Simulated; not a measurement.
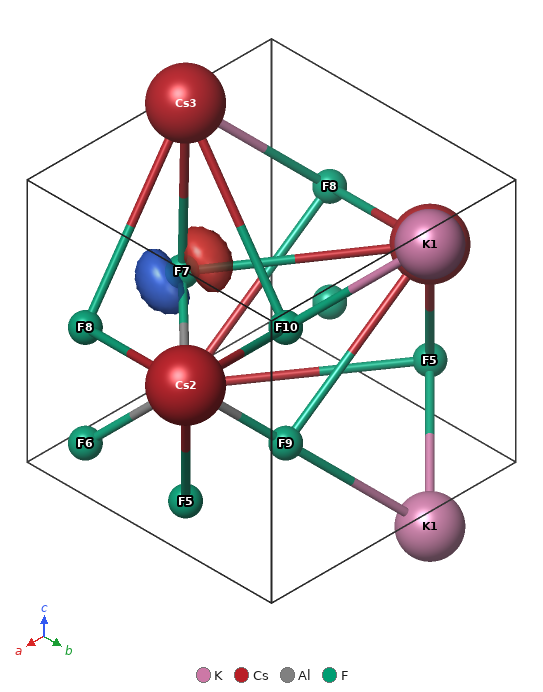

Cs₂KAlF₆: one atom of the 10-atom cell (and its periodic copies) was moved a little. Density after less density before, blue at +0.4 and red at −0.4 e/Å³, seen along [111]; cell a = 6.39 Å, b = 6.39 Å, c = 6.39 Å, α = 60.00°, β = 60.00°, γ = 60.00°. The lobes lie largely inside the PAW sphere, where the density is a smoothed one.

Space group Fm-3m; the calculation finds a residual pressure of about −2 GPa at this fixed cell. The cell comes from a database of computed structures, not from a measurement.

The calculation used an electronic-structure code, DFT PBEsol, scalar-relativistic, plane waves, PAW.

Find the displaced atom and its direction.

Answer. F7 moved towards the blue lobe, down and to the left in the picture. In the run the shift was 0.05 Å along [2 −1 −1] in the axes of the cell drawn.

What restoring force does the calculation give for this move?

Answer. The force on it changes by 0.20 eV/Å along the move, against it: a stiffness of about 4 eV/Å² for this sublattice shift.

Run times: 2 min (moved atom) and 44 s (base cell), on 2 threads of Arm Neoverse N1, with other jobs on the host.
